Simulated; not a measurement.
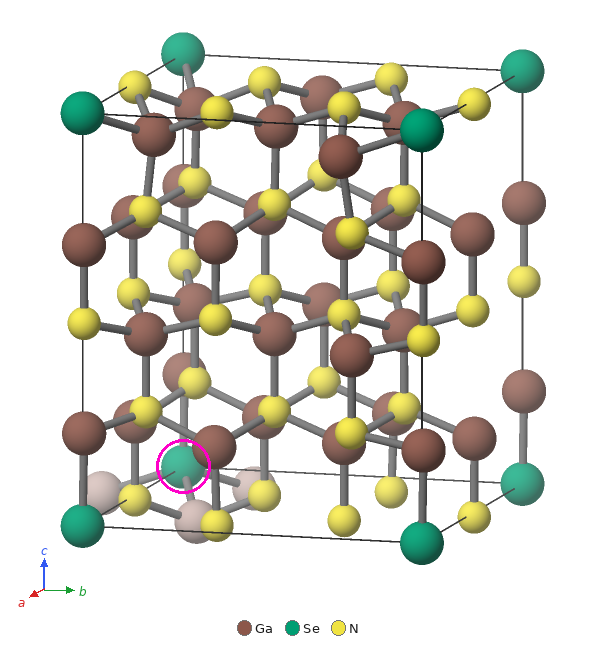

Ball-and-stick drawing of the structure, looking slightly off an axis. The cell (the run's own, in a reduced setting) is outlined; an atom on or near a face, edge or corner is repeated at each equivalent position. The neighbours of the ringed atom that lie outside the box are added in fainter colours.

Sticks join Ga–N up to 2.42 Å, Ga–Se up to 3.15 Å (cut-off distances).

The composition is Ga24SeN23.

Question: To which atoms is each N bonded?

Answer: Each N has four Ga in a distorted tetrahedral arrangement.

Question: Name the atom inside the ring and give its neighbours.

Answer: It is the only selenium atom in the cell, bonded to four Ga in a tetrahedral arrangement.

Question: Describe the bonded network.

Answer: The bonds build a three-dimensional framework.

Starting structure: a structure as deposited in the Crystallography Open Database, repeated into a supercell with a point defect put in. The atoms were relaxed in a fixed cell with the program, DFT, PBE, plane-wave PAW, scalar-relativistic.

At this level of theory the cell isn't at rest (compressed, at 14 GPa), so its distances can differ from those at equilibrium, the more so the softer the solid.

Timing: a run of the calculation behind this (48 atoms in its input) took 7.1 min of wall time on 4 threads of Arm Neoverse V2, with a peak memory of 4.3 GiB. Launch command: `dft run input.yaml --threads 4 --pin off --max-ram 8192MiB --backend cpu --events-out ev --progress --plain --runs-dir out`. The host was shared with other jobs. The program was a development build.
